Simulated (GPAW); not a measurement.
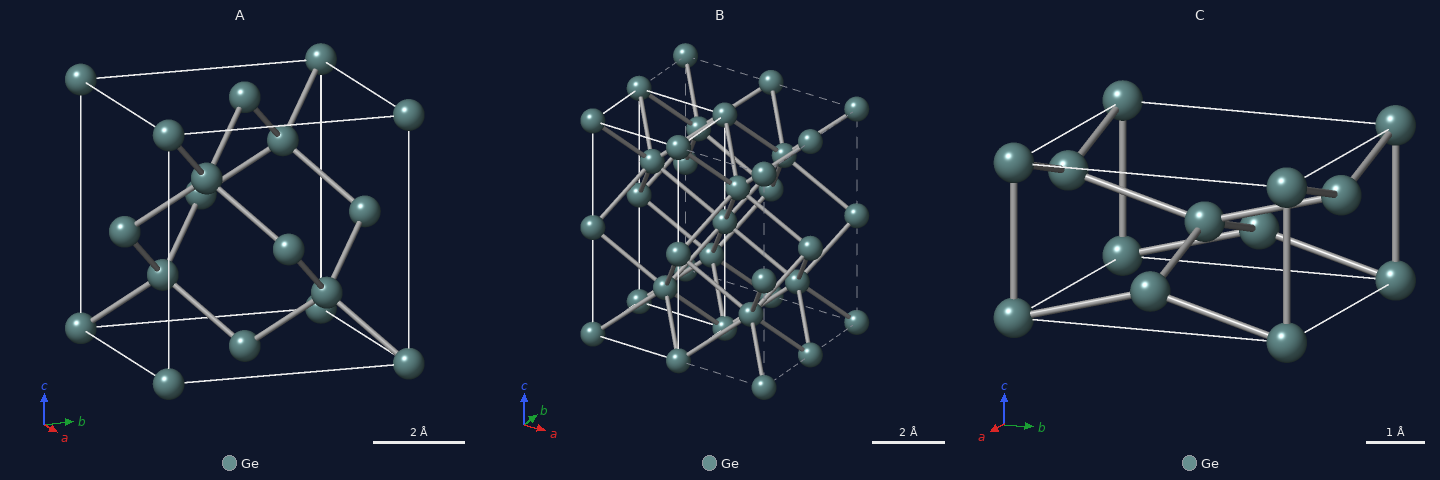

Three structures of Ge, each relaxed (cell and atoms) at zero pressure; conventional cells in solid outline, small ones repeated, each panel with its own scale. Alike in all runs: GPAW 26.7.0; functional PBEsol; dispersion D4; potentials PAW data sets generated in the run's folder for this functional; cutoff 600 eV; occupations fermi-dirac, width 0.05 eV; no spin polarisation; no spin-orbit coupling.

Name the structure in each panel.

Answer. A: diamond, Fd-3m; B: 4 atoms a cell on a primitive hexagonal lattice, P6₃/mmc; C: β-tin type, I4₁/amd.

Which of these is lowest in energy, and how far above it do the others lie?

Answer. A, then C (+106 meV/atom) and B (+129 meV/atom), static energies at zero smearing.

Could pressure favour another of these structures?

Answer. C is denser (17.9 against 22.5 Å³/atom), so pressure favours it. Setting PΔV equal to ΔE at fixed volumes gives a first estimate of 3.7 GPa for the crossing; compression of both forms, other phases and heat would move it.

Collect the results in a table.

Answer.
| panel | space group | E − E(lowest) (meV/atom) | volume (Å³/atom) | gap (eV) |
| --- | --- | --- | --- | --- |
| A | Fd-3m | 0 | 22.5 | 0.08 |
| C | I4₁/amd | 106 | 17.9 | metal |
| B | P6₃/mmc | 129 | 19.0 | metal |

The starts are database entries or structure types tried for this composition, and the most stable form need not be among them. Gaps are the least found among the computed k-points; where the band edges lie elsewhere, the true gap is smaller, at times by an eV.

Caveat: semilocal functionals underestimate gaps, so a compound with a small gap can come out metallic; the grids may change between steps; gaps of a few tenths of an eV or less are fragile: at this level of theory the bands may already be inverted off the mesh, while measured gaps, where the compound is known, are often wider than semilocal functionals give.

Run times: 3 timed runs behind this (PBEsol+D4 cell relaxation; inputs of 2 to 4 atoms) took 46 s to 9.4 min of wall time each, on one thread of Arm Neoverse V2 or Intel Xeon at 2.5 GHz (Skylake/Cascade Lake). The hosts were shared with other jobs, which can slow a run.
